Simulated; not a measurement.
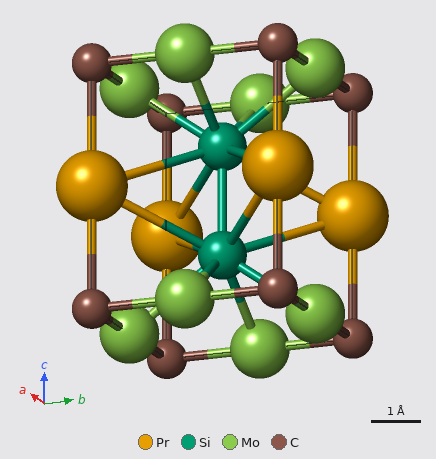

Ball-and-stick drawing of the structure, looking from a general direction. The lines enclose the conventional unit cell; boundary atoms appear with their images.

Unit-cell dimensions: a = 4.17 Å, b = 4.17 Å, c = 5.30 Å, α = 90.00°, β = 90.00°, γ = 90.00°.

What composition does the cell have?

Answer. PrSi$_{2}$Mo$_{2}$C. The cell holds 1 Pr, 2 Si, 2 Mo, 1 C, counting shared atoms by their share.

Space group?

Answer. P4/mmm (No. 123), with Pr on 1b, Si on 2h, Mo on 2f and C on 1a.

How do the bonded atoms link up through the crystal?

Answer. The bonds build a three-dimensional framework.

Origin of the cell: a structure based on an entry of the Crystallography Open Database. It was relaxed at fixed volume with DFT r2SCAN, scalar-relativistic, plane waves, PAW.

At this level of theory the run's own cell isn't at rest (compressed, at 7 GPa), so its distances can differ from those at equilibrium, the more so the softer the solid.

The r2SCAN fixed-volume relaxation behind this (6 atoms in its input) took 80 s (wall time) on 4 threads of Arm Neoverse V2, with a peak memory of 1 GiB. The host was shared, so the time is rough. The program was a development build.
